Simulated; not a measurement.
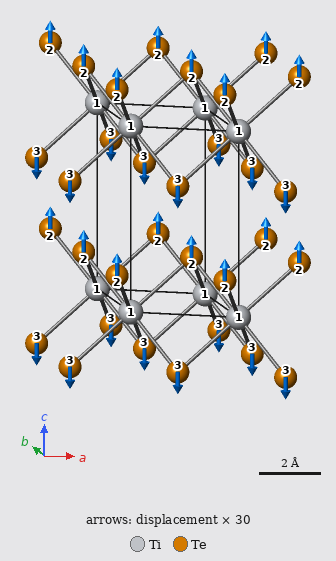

This is a relaxation of solid TiTe$_{2}$ (set up in P-3m1). The starting structure is drawn; blue arrows show the displacements (the part carried along by the change of the cell is left out), magnified 30 times.

Style: ball-and-stick. Shown: the cell of the calculation, slightly off an axis.

Case: volume × 0.97, shape and atoms relaxed.

Computed with DFT PBE+D3(BJ), scalar-relativistic, plane waves, PAW.

The input:
```yaml
crystal:
  lattice:
    - [3.6586803161, 0.0, 0.0]
    - [-1.829340158, 3.1685100981, 0.0]
    - [0.0, 0.0, 6.3193818465]
  atoms:
    - { symbol: Ti, position: [0.0, 0.0, 0.0] }
    - { symbol: Te, position: [0.6666666667, 0.3333333333, 0.2712099107] }
    - { symbol: Te, position: [0.3333333333, 0.6666666667, 0.7287900893] }
basis:
  ecutwfc: 420
kpoints:
  mp_grid: { grid: [12, 12, 8] }
hamiltonian:
  xc: pbe
  dispersion: d3bj
scf:
  occupations: { method: gaussian, width: 0.1 }
output:
  forces: true
  stress: true
  eigenvalues: true
  write_density: true
  write_potential: true
  elf: true
  volumetric_format: npy
relax:
  adjacent_minimum: "off"
  f_tol: 0.01
  max_steps: 30
  cell: { stress_tol: 0.1, fix: [volume] }
```

Command:
```bash
dft run input.yaml --threads 1 --pin off --max-ram 2560MiB --backend cpu --events-out ev --progress --plain --runs-dir out
```

Question: Atoms of which element are displaced furthest, and by how much?

Answer: Tellurium: up to 0.025 Å, against 0.000 Å for titanium.

Question: Describe the change and its energy.

Answer: The energy falls by 2.1 meV per atom in 1 accepted move (3 points after the start). Largest force component: 0.27 eV/Å at the start, 0.0063 eV/Å at the end. The pressure goes from 2.32 to 1.39 GPa. The line search rejected the trial step at point 1 of the run, counted from 0. The SCF was repeated once at an unchanged geometry on a basis and grid sized afresh for the cell, which shifted the energy by less than 0.05 meV per atom at most. The largest moves relative to the cell, 0.025 Å, are those of Te2 and Te3. Te2 goes along +c. Ti stays in place. The drawn cell changes at constant volume: a = b 3.659 → 3.665 Å (+0.2 %), c 6.319 → 6.299 Å (−0.3 %). Some distances before and after: Ti1–Te2 2.720 → 2.735 Å. The space group stays P-3m1 (No. 164).

Time and hardware: the PBE+D3(BJ) fixed-volume relaxation behind this (3 atoms in its input) took 65 s of wall time on one thread of Arm Neoverse V1, with a peak memory of 0.5 GiB. The host was shared, so the time is rough. The program was a development build.
